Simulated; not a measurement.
**Geometry relaxation of Si (part 1 of 2)**

The run: geometry relaxation of Si (slab, 24 atoms in the cell). Method and program: DFT PBE+D3(BJ), scalar-relativistic, plane waves, PAW, no spin polarisation.

The structure derives from an entry of the Crystallography Open Database. The input holds or restrains some coordinates. It belongs to a series of runs on one base structure; here: clean slab, lower half held.

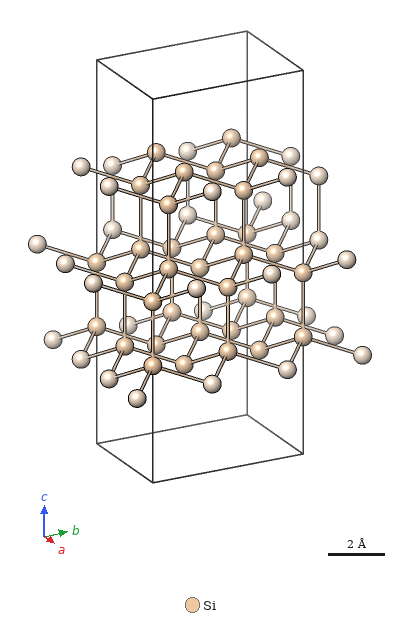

Fig. 1: The starting structure (ball-and-stick view of the cell of the calculation, with the vacuum cut short, seen slightly off an axis; neighbours outside the cell are drawn fainter). An atom can appear more than once, as a periodic image. Near neighbours in the periodic cell (some may lie outside the picture): Si has 3 Si at 2.35 Å; Si has 4 Si at 2.35 Å.

**Input file**
```yaml
crystal:
  lattice:
    - [7.6671877214, 0.0, 0.0]
    - [-3.8335938607, 6.6399793423, 0.0]
    - [0.0, 0.0, 24.0427616298]
  atoms:
    - { symbol: Si, position: [0.6666666667, 0.3333333333, 0.353536758] }
    - { symbol: Si, position: [0.6666666667, 0.8333333333, 0.353536758] }
    - { symbol: Si, position: [0.1666666667, 0.3333333333, 0.353536758] }
    - { symbol: Si, position: [0.1666666667, 0.8333333333, 0.353536758] }
    - { symbol: Si, position: [0.5, 0.5, 0.3860841451] }
    - { symbol: Si, position: [0.5, 0.0, 0.3860841451] }
    - { symbol: Si, position: [0.0, 0.5, 0.3860841451] }
    - { symbol: Si, position: [0.0, 0.0, 0.3860841451] }
    - { symbol: Si, position: [0.0, 0.5, 0.4837263064] }
    - { symbol: Si, position: [0.0, 0.0, 0.4837263064] }
    - { symbol: Si, position: [0.5, 0.5, 0.4837263064] }
    - { symbol: Si, position: [0.5, 0.0, 0.4837263064] }
    - { symbol: Si, position: [0.8333333333, 0.6666666667, 0.5162736936] }
    - { symbol: Si, position: [0.8333333333, 0.1666666667, 0.5162736936] }
    - { symbol: Si, position: [0.3333333333, 0.6666666667, 0.5162736936] }
    - { symbol: Si, position: [0.3333333333, 0.1666666667, 0.5162736936] }
    - { symbol: Si, position: [0.3333333333, 0.6666666667, 0.6139158549] }
    - { symbol: Si, position: [0.3333333333, 0.1666666667, 0.6139158549] }
    - { symbol: Si, position: [0.8333333333, 0.6666666667, 0.6139158549] }
    - { symbol: Si, position: [0.8333333333, 0.1666666667, 0.6139158549] }
    - { symbol: Si, position: [0.1666666667, 0.8333333333, 0.646463242] }
    - { symbol: Si, position: [0.1666666667, 0.3333333333, 0.646463242] }
    - { symbol: Si, position: [0.6666666667, 0.8333333333, 0.646463242] }
    - { symbol: Si, position: [0.6666666667, 0.3333333333, 0.646463242] }
basis:
  ecutwfc: 420
kpoints:
  mp_grid: { grid: [6, 6, 1] }
hamiltonian:
  xc: pbe
  dispersion: d3bj
scf:
  occupations: { method: gaussian, width: 0.05 }
output:
  forces: true
  eigenvalues: true
  write_density: true
  write_potential: true
  elf: true
  volumetric_format: npy
relax:
  adjacent_minimum: "off"
  f_tol: 0.03
  max_steps: 70
  constraints: [{ sites: [0, 1, 2, 3, 4, 5, 6, 7, 8, 9, 10, 11] }]
efield:
  axis: 3
  dipole_correction: true
  ramp_width: 0.04
```

Machine: 4 threads of Arm Neoverse V2, 24 GiB of memory available, shared host.

Launch command:
```bash
dft run input.yaml --threads 4 --pin off --max-ram 10240MiB --backend cpu --events-out ev --progress --plain --runs-dir out
```

**Log**
```
Engine: dft, aarch64-unknown-linux-gnu
Pseudopotentials: kind: paw
Pseudopotential: Si, paw, valence charge 4, recommended cutoff 420 eV (normal), Si.paw
Functional definition: PBE
  parameter kappa = 0.804
  parameter beta = 0.06672455060314922
  exchange = pbe_x(kappa = kappa, mu = beta*pi^2/3)
  correlation = pbe_c(beta = beta)
Crystal: 24 atoms, lattice volume = 1224.016 Å³
Basis set: ecut = 420 eV, 23907 PW (Γ), exchange–correlation on 108×108×324 points (8 copies of the dense FFT grid, shifted against one another)
Bands: 72, of which v1, the nominal top of the filled ones, is band 48 counted from 1 (47 counted from 0)
Symmetry: 24 space group operations
k-points: 7 of 36 (time reversal used)
Non-local potential: Si, projectors of the file, l = 0: 2, l = 1: 2, l = 2: 2
PAW form: soft (Blöchl's): semilocal exchange-correlation on the pseudo side does not see the compensation charge
PAW one-centre angular grid: Si, 110 points (default); XC on 64 Gauss nodes
Initial density: superposition of atomic densities (neutral atoms: chi_scale 0, normalization atom), corrected by the library's trained network
Initial wavefunctions: pseudopotential atomic-orbital guess
Functional: x = pbe(κ = 0.804, μ = 0.2195149727645171), c = pbe(β = 0.06672455060314922)
SCF iter   1: F=—  HF=-15256.227853 eV  |F-HF|=—  |Δ(HF+E_count)|=         —  Δρ=2.34e-3  dr2=1.86e-1  ethr=1.77e-3  p=0.000 e·Å  D=6.49e-14 V/Å  ΔV_dip=-0.00 eV  dr2_dipole=7.69e-10  V_vac-E_F(+/−)=4.98/4.98 eV  ⟨swp⟩=9.1  Hψ=3079  notcnv=0  defer=26
efield: sawtooth ramp at fractional position 0.9800 (placed from the atoms, in the widest stretch of the axis that holds none; the zero of the levels goes with the place), width 0.0400; the density the first Hamiltonian is built on has a dipole p = 0.000 e·Å; the dipole correction subtracts the counter field D = 6.49e-14 V/Å, which shifts the + side's vacuum level by -0.00 eV against the − side's; the planar-averaged density in the ramp window peaks in size at 1.6e-5 e/Å³
preconditioner: auto → LDOS  [metal: Δε(μ)=0.047 eV  Ē_g=7.389 eV  σ=0.050 eV  W_gap=0.49  n_scr=108 (ndim 8)  ℏωp=10.4 eV  f_vac=0.525  D(μ)=9.39/eV (n_scr^D=38)  β→1.0]
SCF iter   2: F=—  HF=-15256.196525 eV  |F-HF|=—  |Δ(HF+E_count)|=   3.13e-2  Δρ=1.32e-3  dr2=5.94e-2  ethr=1.94e-4  p=-0.000 e·Å  D=-2.48e-7 V/Å  ΔV_dip=0.00 eV  dr2_dipole=2.20e-9  V_vac-E_F(+/−)=4.91/4.91 eV  ⟨swp⟩=3.0  Hψ=1004  notcnv=0  defer=112
SCF iter   3: F=—  HF=-15256.184220 eV  |F-HF|=—  |Δ(HF+E_count)|=   1.23e-2  Δρ=3.26e-4  dr2=4.20e-3  ethr=6.19e-5  p=-0.000 e·Å  D=-3.27e-7 V/Å  ΔV_dip=0.00 eV  dr2_dipole=8.66e-11  V_vac-E_F(+/−)=4.91/4.91 eV  ⟨swp⟩=2.0  Hψ=732  notcnv=0  defer=112
SCF iter   4: F=—  HF=-15256.183700 eV  |F-HF|=—  |Δ(HF+E_count)|=   5.20e-4  Δρ=6.36e-5  dr2=4.13e-4  ethr=4.38e-6  p=-0.000 e·Å  D=-4.32e-7 V/Å  ΔV_dip=0.00 eV  dr2_dipole=8.67e-11  V_vac-E_F(+/−)=4.89/4.89 eV  ⟨swp⟩=2.0  Hψ=760  notcnv=0  defer=112
iter 5 did not close the SCF: its close was put off for the readings that it lacked (scf_convergence_deferred on its scf_iter line)
SCF iter   5: F=-15256.183689 eV  HF=-15256.183687 eV  |F-HF|=2.12e-6  |Δ(HF+E_count)|=   1.29e-5  Δρ=1.56e-5  dr2=5.13e-6  ethr=4.30e-7  p=-0.000 e·Å  D=-8.90e-8 V/Å  ΔV_dip=0.00 eV  dr2_dipole=1.16e-10  V_vac-E_F(+/−)=4.88/4.88 eV  ⟨swp⟩=2.0  Hψ=580  notcnv=0  defer=112
SCF iter   6: F=-15256.183690 eV  HF=-15256.183690 eV  |F-HF|=3.72e-7  |Δ(HF+E_count)|=   2.93e-6  Δρ=4.79e-6  dr2=5.88e-7  ethr=5.34e-9  p=-0.000 e·Å  D=-9.62e-8 V/Å  ΔV_dip=0.00 eV  dr2_dipole=4.52e-11  V_vac-E_F(+/−)=4.88/4.88 eV  ⟨swp⟩=24.3  Hψ=6130  notcnv=0
SCF 1 converged in 6 iterations: F = -15256.183690 eV  dr2 = 5.88e-7
  greatest PAW one-centre occupation: 0.664 electrons in one spin orbital (limit 2), on the Si atom at site 3 (counted from 0), in its partial waves of l = 0
relax step   1: F+E_penalty+E_count = -15256.18369009 eV  Δ(F+E_penalty+E_count) = +0.000e0 eV  max|allowed force component| = 7.378e-1 eV/Å  Δτ_max = 0.0000 Å  (6 SCF iters, dr2 threshold 2.25e-5 eV, accepted)
Initial density: handed on by an earlier stage of this run
Initial wavefunctions: those handed on with the density
iter 1 solved again at ethr=1.79e-3 eV; its pass at ethr=3.10e-3 eV (dr2=1.72e0 eV) is discarded
SCF iter   1: F=—  HF=-15256.321097 eV  |F-HF|=—  |Δ(HF+E_count)|=         —  Δρ=2.29e-3  dr2=1.56e0  ethr=1.79e-3  p=-0.000 e·Å  D=-9.64e-8 V/Å  ΔV_dip=0.00 eV  dr2_dipole=8.59e-1  V_vac-E_F(+/−)=4.84/4.84 eV  ⟨swp⟩=1.0  Hψ=1270  notcnv=0  defer=116
efield: sawtooth ramp at fractional position 0.9800 (handed on by an earlier solve), width 0.0400; the density the first Hamiltonian is built on has a dipole p = -0.000 e·Å; the dipole correction subtracts the counter field D = -9.64e-8 V/Å, which shifts the + side's vacuum level by +0.00 eV against the − side's; the planar-averaged density in the ramp window peaks in size at 2.4e-8 e/Å³
preconditioner: auto → LDOS  [insulator: Δε(μ)=0.053 eV  Ē_g=7.411 eV  σ=0.050 eV  W_gap=0.54  n_scr=108 (ndim 8)  ℏωp=10.4 eV  f_vac=0.530  D(μ)=8.46/eV (n_scr^D=38)  ε∞_Penn≈3.0  β→1.0]
SCF iter   2: F=—  HF=-15256.363638 eV  |F-HF|=—  |Δ(HF+E_count)|=   4.25e-2  Δρ=3.58e-3  dr2=4.21e0  ethr=1.62e-3  p=0.069 e·Å  D=1.01e-2 V/Å  ΔV_dip=-0.24 eV  dr2_dipole=2.30e0  V_vac-E_F(+/−)=4.70/4.95 eV  ⟨swp⟩=1.0  Hψ=384  notcnv=0  defer=116  recentre
SCF iter   3: F=—  HF=-15256.300134 eV  |F-HF|=—  |Δ(HF+E_count)|=   6.35e-2  Δρ=9.41e-4  dr2=2.39e-1  ethr=1.62e-3  p=0.015 e·Å  D=2.23e-3 V/Å  ΔV_dip=-0.05 eV  dr2_dipole=1.30e-1  V_vac-E_F(+/−)=4.82/4.87 eV  ⟨swp⟩=1.0  Hψ=410  notcnv=0  defer=116
SCF iter   4: F=—  HF=-15256.296299 eV  |F-HF|=—  |Δ(HF+E_count)|=   3.83e-3  Δρ=4.55e-5  dr2=6.55e-5  ethr=2.49e-4  p=0.023 e·Å  D=3.39e-3 V/Å  ΔV_dip=-0.08 eV  dr2_dipole=2.12e-5  V_vac-E_F(+/−)=4.81/4.89 eV  ⟨swp⟩=1.3  Hψ=389  notcnv=0  defer=116
SCF iter   5: F=—  HF=-15256.296105 eV  |F-HF|=—  |Δ(HF+E_count)|=   1.95e-4  Δρ=1.83e-5  dr2=1.57e-5  ethr=3.54e-8  p=0.023 e·Å  D=3.45e-3 V/Å  ΔV_dip=-0.08 eV  dr2_dipole=3.95e-6  V_vac-E_F(+/−)=4.81/4.89 eV  ⟨swp⟩=27.1  Hψ=6692  notcnv=0
SCF iter   6: F=-15256.296099 eV  HF=-15256.296106 eV  |F-HF|=6.95e-6  |Δ(HF+E_count)|=   1.19e-6  Δρ=8.64e-6  dr2=6.59e-6  ethr=1.64e-8  p=0.023 e·Å  D=3.46e-3 V/Å  ΔV_dip=-0.08 eV  dr2_dipole=1.43e-6  V_vac-E_F(+/−)=4.81/4.89 eV  ⟨swp⟩=13.0  Hψ=4607  notcnv=0
SCF 2 converged in 6 iterations: F = -15256.296099 eV  dr2 = 6.59e-6
  greatest PAW one-centre occupation: 0.663 electrons in one spin orbital (limit 2), on the Si atom at site 3 (counted from 0), in its partial waves of l = 0
relax step   2: F+E_penalty+E_count = -15256.29609904 eV  Δ(F+E_penalty+E_count) = -1.124e-1 eV  max|allowed force component| = 2.906e-1 eV/Å  Δτ_max = 0.0655 Å  (6 SCF iters, dr2 threshold 3.40e-5 eV, accepted)
SCF iter   1: F=—  HF=-15256.315624 eV  |F-HF|=—  |Δ(HF+E_count)|=         —  Δρ=9.91e-4  dr2=2.26e-1  ethr=2.70e-3  p=0.023 e·Å  D=3.46e-3 V/Å  ΔV_dip=-0.08 eV  dr2_dipole=1.15e-1  V_vac-E_F(+/−)=4.80/4.88 eV  ⟨swp⟩=2.0  Hψ=677  notcnv=0  defer=117
efield: sawtooth ramp at fractional position 0.9800 (handed on by an earlier solve), width 0.0400; the density the first Hamiltonian is built on has a dipole p = 0.023 e·Å; the dipole correction subtracts the counter field D = 3.46e-3 V/Å, which shifts the + side's vacuum level by -0.08 eV against the − side's; the planar-averaged density in the ramp window peaks in size at 2.5e-8 e/Å³
preconditioner: auto → LDOS  [insulator: Δε(μ)=0.072 eV  Ē_g=7.408 eV  σ=0.050 eV  W_gap=0.67  n_scr=108 (ndim 8)  ℏωp=10.4 eV  f_vac=0.529  D(μ)=8.75/eV (n_scr^D=38)  ε∞_Penn≈3.0  β→1.0]
SCF iter   2: F=—  HF=-15256.322688 eV  |F-HF|=—  |Δ(HF+E_count)|=   7.06e-3  Δρ=1.35e-3  dr2=5.73e-1  ethr=2.36e-4  p=0.048 e·Å  D=7.15e-3 V/Å  ΔV_dip=-0.17 eV  dr2_dipole=3.07e-1  V_vac-E_F(+/−)=4.75/4.93 eV  ⟨swp⟩=1.0  Hψ=581  notcnv=0  defer=120
SCF iter   3: F=—  HF=-15256.313670 eV  |F-HF|=—  |Δ(HF+E_count)|=   9.02e-3  Δρ=1.11e-4  dr2=2.76e-3  ethr=2.36e-4  p=0.032 e·Å  D=4.69e-3 V/Å  ΔV_dip=-0.11 eV  dr2_dipole=1.55e-3  V_vac-E_F(+/−)=4.79/4.90 eV  ⟨swp⟩=1.0  Hψ=384  notcnv=0  defer=120
SCF iter   4: F=—  HF=-15256.313452 eV  |F-HF|=—  |Δ(HF+E_count)|=   2.17e-4  Δρ=2.21e-5  dr2=2.06e-5  ethr=2.88e-6  p=0.033 e·Å  D=4.94e-3 V/Å  ΔV_dip=-0.12 eV  dr2_dipole=3.54e-6  V_vac-E_F(+/−)=4.79/4.91 eV  ⟨swp⟩=1.9  Hψ=463  notcnv=0  defer=120
SCF iter   5: F=—  HF=-15256.313444 eV  |F-HF|=—  |Δ(HF+E_count)|=   8.23e-6  Δρ=6.24e-6  dr2=5.84e-6  ethr=5.50e-9  p=0.033 e·Å  D=4.93e-3 V/Å  ΔV_dip=-0.12 eV  dr2_dipole=2.85e-6  V_vac-E_F(+/−)=4.79/4.91 eV  ⟨swp⟩=25.1  Hψ=6305  notcnv=0
iter 6 did not close the SCF: its close was put off until two iterations running show no level that it waits for move by more than its bar (scf_convergence_deferred on its scf_iter line)
SCF iter   6: F=-15256.313443 eV  HF=-15256.313444 eV  |F-HF|=8.25e-7  |Δ(HF+E_count)|=   2.71e-8  Δρ=1.69e-6  dr2=5.74e-7  ethr=5.50e-9  p=0.033 e·Å  D=4.95e-3 V/Å  ΔV_dip=-0.12 eV  dr2_dipole=3.35e-7  V_vac-E_F(+/−)=4.79/4.91 eV  ⟨swp⟩=11.7  Hψ=3542  notcnv=0
SCF iter   7: F=-15256.313444 eV  HF=-15256.313444 eV  |F-HF|=4.57e-9  |Δ(HF+E_count)|=   2.73e-8  Δρ=3.52e-7  dr2=4.63e-9  ethr=5.98e-10  p=0.034 e·Å  D=4.96e-3 V/Å  ΔV_dip=-0.12 eV  dr2_dipole=3.26e-10  V_vac-E_F(+/−)=4.79/4.91 eV  ⟨swp⟩=9.1  Hψ=3340  notcnv=0
SCF 3 converged in 7 iterations: F = -15256.313444 eV  dr2 = 4.63e-9
relax step   3: F+E_penalty+E_count = -15256.31344423 eV  Δ(F+E_penalty+E_count) = -1.735e-2 eV  max|allowed force component| = 1.706e-2 eV/Å  Δτ_max = 0.0277 Å  (7 SCF iters, dr2 threshold 5.28e-6 eV, accepted)
iter 1 solved again at ethr=1.40e-10 eV; its pass at ethr=3.10e-3 eV (dr2=1.34e-7 eV) is discarded
SCF iter   1: F=—  HF=-15256.313702 eV  |F-HF|=—  |Δ(HF+E_count)|=         —  Δρ=1.89e-6  dr2=1.46e-7  ethr=1.40e-10  p=0.034 e·Å  D=4.96e-3 V/Å  ΔV_dip=-0.12 eV  dr2_dipole=5.35e-8  V_vac-E_F(+/−)=4.79/4.91 eV  ⟨swp⟩=2.0  Hψ=1320  notcnv=0
efield: sawtooth ramp at fractional position 0.9800 (handed on by an earlier solve), width 0.0400; the density the first Hamiltonian is built on has a dipole p = 0.034 e·Å; the dipole correction subtracts the counter field D = 4.96e-3 V/Å, which shifts the + side's vacuum level by -0.12 eV against the − side's; the planar-averaged density in the ramp window peaks in size at 3.1e-8 e/Å³
preconditioner: auto → LDOS  [insulator: Δε(μ)=0.073 eV  Ē_g=7.407 eV  σ=0.050 eV  W_gap=0.68  n_scr=108 (ndim 8)  ℏωp=10.4 eV  f_vac=0.529  D(μ)=8.71/eV (n_scr^D=38)  ε∞_Penn≈3.0  β→1.0]
SCF iter   2: F=—  HF=-15256.313444 eV  |F-HF|=—  |Δ(HF+E_count)|=   2.58e-4  Δρ=2.28e-6  dr2=5.35e-7  ethr=1.40e-10  p=0.034 e·Å  D=4.96e-3 V/Å  ΔV_dip=-0.12 eV  dr2_dipole=2.86e-7  V_vac-E_F(+/−)=4.79/4.91 eV  ⟨swp⟩=3.0  Hψ=786  notcnv=0
SCF iter   3: F=-15256.313444 eV  HF=-15256.313444 eV  |F-HF|=1.19e-8  |Δ(HF+E_count)|=   9.82e-9  Δρ=1.03e-6  dr2=1.68e-8  ethr=1.04e-10  p=0.034 e·Å  D=4.96e-3 V/Å  ΔV_dip=-0.12 eV  dr2_dipole=3.07e-9  V_vac-E_F(+/−)=4.79/4.91 eV  ⟨swp⟩=8.7  Hψ=3216  notcnv=0
SCF 4 converged in 3 iterations: F = -15256.313444 eV  dr2 = 1.68e-8
relax step   4: F+E_penalty+E_count = -15256.31344422 eV  Δ(F+E_penalty+E_count) = +1.052e-8 eV  max|allowed force component| = 1.705e-2 eV/Å  Δτ_max = 0.0000 Å  (3 SCF iters, accepted)
```

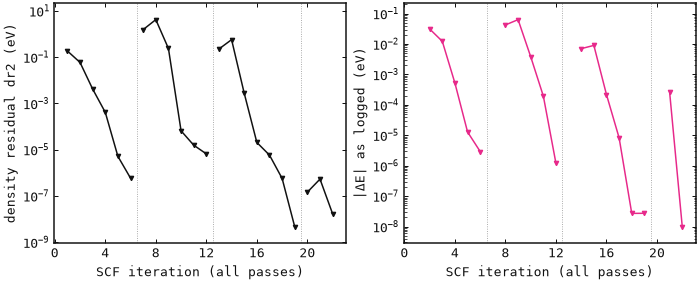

Fig. 2: Convergence of the self-consistent field: density residual dr2 and size of the energy change against the SCF iteration. The dotted lines part the SCF passes of the relaxation: geometry steps, rejected trials and re-solves on a re-selected basis. The passes take 6, 6, 7 and 3 iterations.

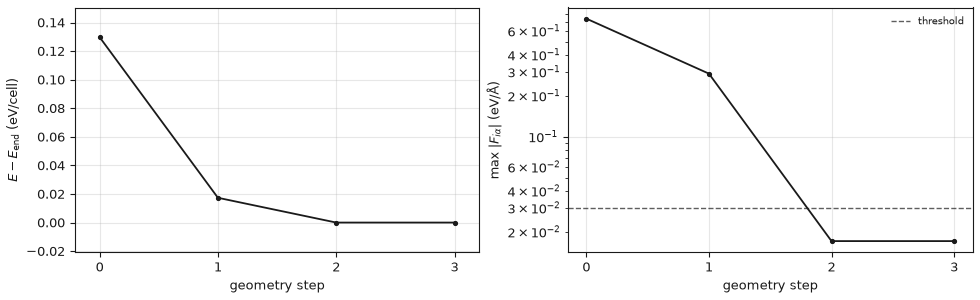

Fig. 3: Progress of the restrained relaxation, step by step (the first geometry is step 0 here and step 1 in the log).

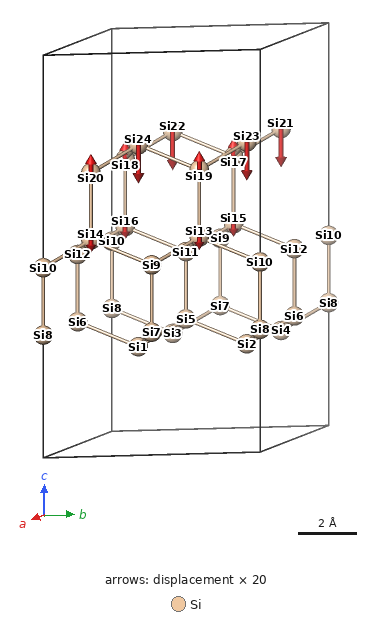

Fig. 4: The starting structure with the displacements as red arrows, magnified 20 times (ball-and-stick view of the cell of the calculation, with the vacuum cut short, seen slightly off an axis). The largest moves, 0.068 Å, are those of Si21, Si22, Si23 and Si24. The cell doesn't change. Among the contacts that change: Si13–Si19 2.348 → 2.403 Å, Si17–Si21 2.348 → 2.316 Å, Si10–Si13 2.348 → 2.340 Å. Among the angles that change: Si13–Si19–Si21 109.5° → 107.1°, Si21–Si19–Si23 109.5° → 111.7°. After 3 geometry steps the energy has fallen by 0.130 eV per cell of the calculation. Largest force component left free by the constraints: 0.74 eV/Å at the start, 0.017 eV/Å at the end. (Atoms are counted from 1 in the order of the input.)

```
SCF converged after 3 iterations
Free energy (F): -15256.313444 eV
Harris-Foulkes:  -15256.313444 eV  (|F-HF|=1.19e-8)
Internal energy: -15256.302558 eV  (E = F + TS)
E sigma→0 (E₀):  -15256.308001 eV
Entropy (-TS):   -0.010886 eV (-0.454 meV/atom)
Fermi energy:    -0.523502 eV
Dipole field:    D = 0.004989 V/Å  (p = 0.033749 e·Å, saw-weighted, corrected)
Work function:   Φ+ = 4.7867 eV   Φ− = 4.9066 eV
Levels:          The Fermi level and band energies are counted from a zero that moves with the ramp; work functions are not
--- Per-component energies (eV) ---
  E_band       = -511.359973
  E_kinetic    = 954.294135
  E_local      = -25874.818132  (includes V_loc(G=0)·N_el)
  E_nonlocal   = 626.551749
  E_hartree    = 12474.397507
  E_xc         = -1316.006822
  E_vxc        = -1109.539653  (∫ρ·V_xc dr)
  E_paw        = -12304.016305  (= ΣΔE_a)
  E_vpaw       = -56.656536  (= ΣTr[D̂ρ^β])
  E_aug_tail   = 0.000150  (compensation charges beyond the density's cutoff)
  E_efield     = 0.000084  (sawtooth field / dipole correction)
  E_vefield    = 0.004768  (∫n·V_field dr)
  E_ewald      = 10189.871119
  E_disp       = -6.576043  (pairwise vdW)
  E_smearing   = -0.010886  (= −TS)
  E_closure    = 0.000000  (closes the sum)
  Σ components = -15256.313444   (vs F -15256.313444, Δ=0.00e0)
--- Forces (eV/Å), atoms counted from 1 ---
  atom   1  Si     0.00000000     0.00000000     0.44556876
  atom   2  Si     0.00000000     0.00000000     0.44556876
  atom   3  Si    -0.00000000     0.00000000     0.44556876
  atom   4  Si     0.00000000     0.00000000     0.44556876
  atom   5  Si     0.00000000    -0.00000000    -0.75436955
  atom   6  Si     0.00000000    -0.00000000    -0.75436955
  atom   7  Si     0.00000000    -0.00000000    -0.75436955
  atom   8  Si    -0.00000000    -0.00000000    -0.75436955
  atom   9  Si    -0.00000000     0.00000000     0.32543496
  atom  10  Si    -0.00000000     0.00000000     0.32543496
  atom  11  Si     0.00000000     0.00000000     0.32543496
  atom  12  Si     0.00000000     0.00000000     0.32543496
  atom  13  Si    -0.00000000    -0.00000000     0.00344139
  atom  14  Si     0.00000000    -0.00000000     0.00344139
  atom  15  Si     0.00000000    -0.00000000     0.00344139
  atom  16  Si     0.00000000    -0.00000000     0.00344139
  atom  17  Si    -0.00000000     0.00000000    -0.00303694
  atom  18  Si    -0.00000000     0.00000000    -0.00303694
  atom  19  Si    -0.00000000     0.00000000    -0.00303694
  atom  20  Si     0.00000000     0.00000000    -0.00303694
  atom  21  Si    -0.00000000    -0.00000000    -0.01705420
  atom  22  Si    -0.00000000    -0.00000000    -0.01705420
  atom  23  Si     0.00000000    -0.00000000    -0.01705420
  atom  24  Si     0.00000000    -0.00000000    -0.01705420
  max |Σ_I F_I| component: 6.24e-5 eV/Å
```
